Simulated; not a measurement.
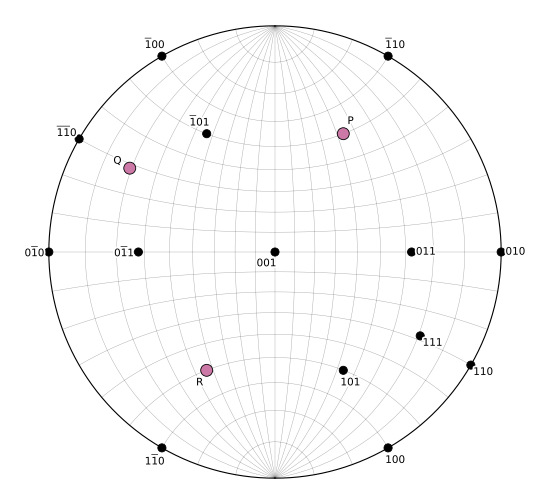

Stereographic projection of plane normals (upper hemisphere) centred on (0 0 1). Crystal: InSb, the geometry relaxed with the program, DFT PBE, scalar-relativistic, plane waves, PAW; the starting structure was generated, so it need not be a known form of this composition. The drawing is computed from the coordinates (standard cell, symmetry found to 0.002 Å).

a = 4.681 Å, b = 4.681 Å, c = 7.709 Å, α = 90.00°, β = 90.00°, γ = 120.00°.

> Index the poles marked P, Q, R.

P is (−1 1 1), in four indices (−1 1 0 1), 62.3° from the centre; Q is (−1 −1 1), in four indices (−1 −1 2 1), 73.1° from the centre; R is (1 −1 1), in four indices (1 −1 0 1), 62.3° from the centre.

> What is the angle between the normals of (1 0 0) and (1 1 1), and what are their d_hkl = 1/|g|?

34.0°; d = 4.053 Å and 2.239 Å.

Timing: the PBE cell relaxation behind this (4 atoms in its input) needed 46 s (wall time) on one thread of Intel Xeon 6975P-C (Granite Rapids), with a peak memory of 0.63 GiB. The host was shared with other jobs. The program was a development build.
